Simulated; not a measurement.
# MgCd3: what the electrons do

Space group Fm-3m; the calculation finds a residual pressure of about −5 GPa at this fixed cell. The cell comes from a database of computed structures, not from a measurement.

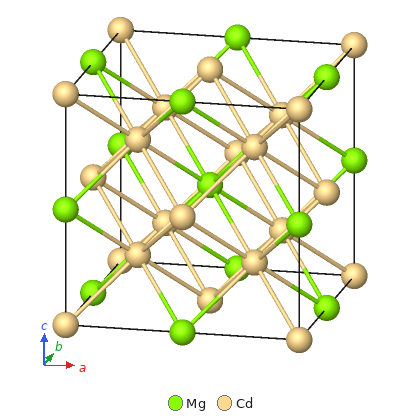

The conventional cell.

The calculation's input:

```
crystal:
  lattice:
    - [0.0, 3.540325, 3.540325]
    - [3.540325, 0.0, 3.540325]
    - [3.540325, 3.540325, 0.0]
  atoms:
    - { symbol: Mg, position: [0.5, 0.5, 0.5] }
    - { symbol: Cd, position: [0.0, 0.0, 0.0] }
    - { symbol: Cd, position: [0.25, 0.25, 0.25] }
    - { symbol: Cd, position: [0.75, 0.75, 0.75] }
basis:
  ecutwfc: 420
  fft_grid_basis: typed
kpoints:
  mp_grid: { grid: [8, 8, 8] }
hamiltonian:
  xc: lda
  pseudopotentials: { kind: paw }
scf:
  occupations: { method: gaussian, width: 0.05 }
output:
  forces: true
  stress: true
  eigenvalues: true
  bader: true
  write_density: true
  volumetric_format: npy
  elf: true
```

Launched as:

```sh
dft run input.yaml --threads 1 --pin off --max-ram 2560MiB --backend cpu --events-out ev --progress --plain --runs-dir out
```

The picture shows the conventional cell (a = 7.08 Å, b = 7.08 Å, c = 7.08 Å, α = 90.00°, β = 90.00°, γ = 90.00°).

The calculation used DFT LDA, scalar-relativistic, plane waves, PAW.

Core electrons are frozen (PAW), so the maps are meaningful between the atoms, not at the nuclei.

### 1. Bonding charge

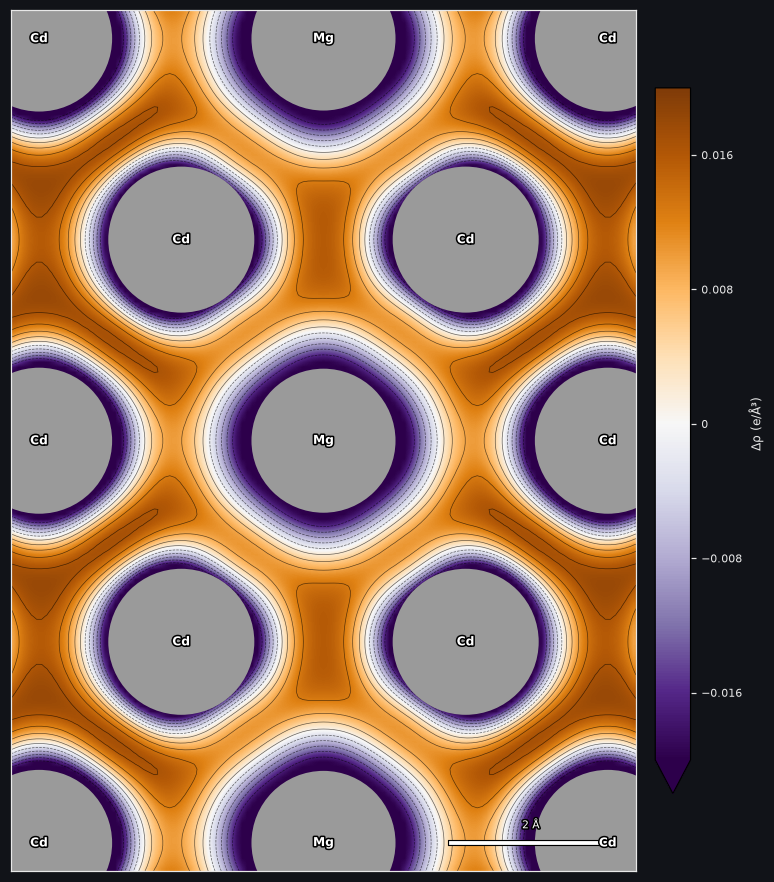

Density of the crystal less the sum of free-atom densities: a map on the (101) plane of the conventional cell, with grey discs over the atomic cores. Cores are masked to 0.9 Å (Mg) and 0.9 Å (Cd).

Q: Describe the bonding charge.

A: Cd–Cd (3.07 Å): Δρ is +0.017 e/Å³ at the midpoint.
- Cd–Mg (3.07 Å): Δρ is +0.009 e/Å³ at the midpoint.
- Over the whole cell, outside the masked cores, the largest gain, 0.018 e/Å³, lies 1.8 Å from a cadmium nucleus, and the largest loss lies at the edge of the masked core of Cd.
- In all about 0.16 e an atom is rearranged against the free atoms.

### 2. Moving an atom

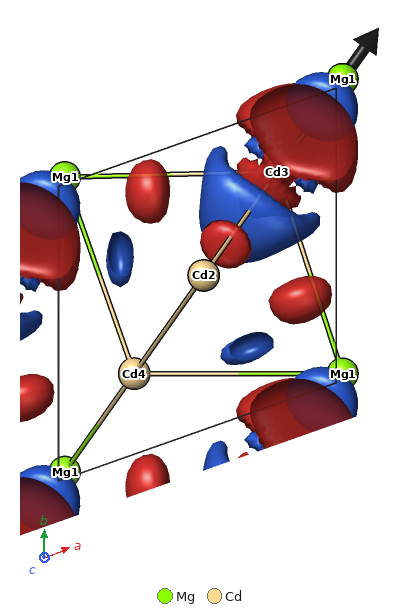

Cd3 was moved by 0.10 Å along [1 1 −1] in the axes of the cell drawn (arrow, not to scale). Change of the density less the rigid motion of the neutral atom's own density: blue surfaces at +0.002 and red ones at −0.002 e/Å³, in the cell of the calculation (origin moved) seen along the c axis.

Q: How do the electrons respond beyond following the atom?

A: About 0.04 e is rearranged in the cell. Outside the cores the largest gain lies at the edge of the masked core of Cd, and the largest loss lies there too, on other sides.

Q: How much does the computed force on the atom change?

A: The force on it changes by 0.16 eV/Å along the move, against it: a stiffness of about 1.6 eV/Å² for this sublattice shift.

### 3. Change of volume

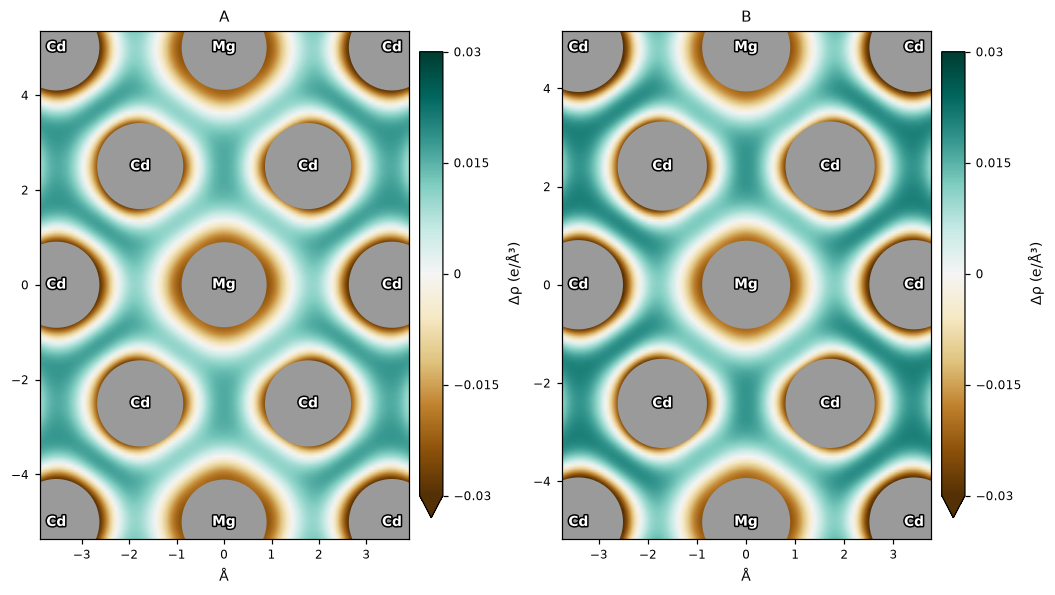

MgCd3: deformation density on the (011) plane of the conventional cell at two volumes, with the same fractional coordinates and one colour scale. Grey discs cover the cores. Panel B has 90 % of the volume of panel A.

Q: What changes between the database cell and the scaled one?

A: From A to B, Cd–Cd goes from 3.07 to 2.96 Å, and Δρ at its midpoint from +0.017 to +0.019 e/Å³.
- From A to B, Cd–Mg goes from 3.07 to 2.96 Å, and Δρ at its midpoint from +0.009 to +0.010 e/Å³.
- The pressure is −5.1 GPa in A and −0.4 GPa in B.
- The rearranged charge is 0.16 e an atom in A and 0.16 e in B.

### 4. Putting it together

The two pressures give a mean stiffness −ΔP/Δln V of about 45 GPa over this range, with the atoms held at their fractional positions.

Run times: 34 s (base cell), 73 s (moved atom) and 30 s (scaled cell), on 1 thread of Arm Neoverse N1, on a shared host.
